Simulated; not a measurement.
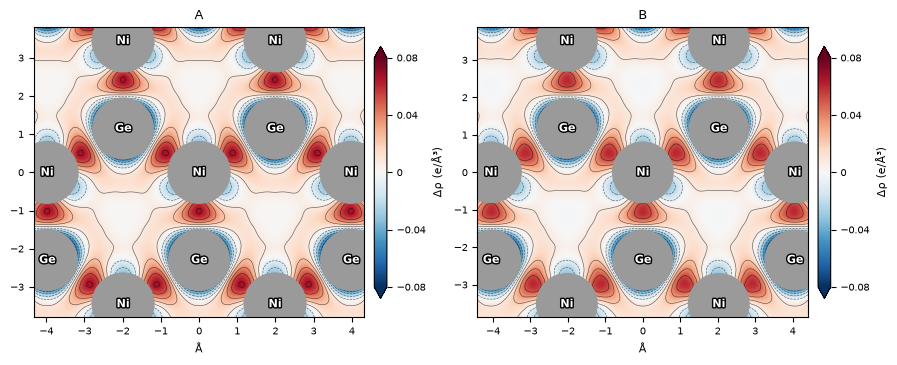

Ni$_{2}$Ge: deformation density on the (001) plane of the conventional cell at two volumes, with the same fractional coordinates and one colour scale. Grey discs cover the cores. Panel B has 106 % of the volume of panel A.

Space group P6_3/mmc; computed without spin polarisation. The cell comes from a database of computed structures, not from a measurement.

Method: DFT PBE, scalar-relativistic, plane waves, PAW.

How do bonds, bonding charge and pressure respond to this change of volume?

Answer. From A to B, Ge–Ni goes from 2.30 to 2.34 Å, and Δρ at its midpoint from +0.062 to +0.057 e/Å³. The pressure is 7.5 GPa in A and −3.3 GPa in B. The rearranged charge is 0.11 e an atom in A and 0.12 e in B.

Timing: of two timed runs behind this (inputs of 6 atoms), the shorter took 33 s of wall time and the longer 37 s, on 2 threads of Arm Neoverse V2. The hosts were shared, so the times are rough. The program was a development build.
